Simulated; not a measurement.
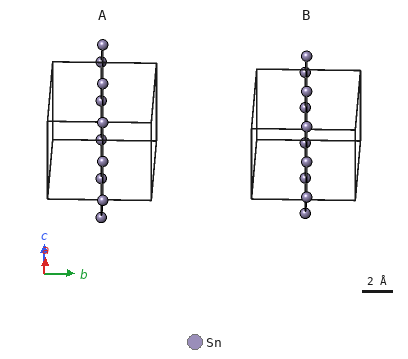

Two geometries of a wire of composition Sn, drawn at one scale. One is the start of a relaxation, the other its converged end. A ball-and-stick model of the cell of the calculation, with the vacuum cut short, seen from a free direction.

The calculation used an electronic-structure code, DFT PBE, scalar-relativistic, plane waves, PAW. Settings: plane-wave cutoff 420 eV; k-point mesh 1 × 1 × 13; occupations gaussian; smearing width 0.05 eV; collinear spin; cell relaxed at fixed a, b, alpha, beta, gamma; force threshold 0.01 eV/Å; at most 45 steps.

Which of the two is the end point?

Structure A is the relaxed one. Case: ladder chain of atoms. The energy falls by 1.140 eV per cell of the calculation in 4 accepted moves (5 points after the start). The largest force component goes from 1 to 0.00038 eV/Å. At 1 point the geometry stayed and the basis and grid were re-selected for the new cell (energy shift of 2.3 meV per cell of the calculation at most each time). The largest moves relative to the structure's centre, 0.081 Å, are those of Sn atoms. Along the periodic axis the drawn cell goes c 5.187 → 5.723 Å (+10.3 %). Near-neighbour distances that change, for instance: Sn–Sn 2.593 → 2.861 Å, Sn–Sn 2.723 → 2.885 Å. The program noted that the starting moments weren't kept. The run took 4.6 min on 2 threads of Intel(R) Xeon(R) Processor @ 2.50GHz (Skylake/Cascade Lake), with other jobs on the host, peak memory 0.95 GiB.

Limits of the set-up: the k-point mesh may be coarse for a cell with partly filled bands.
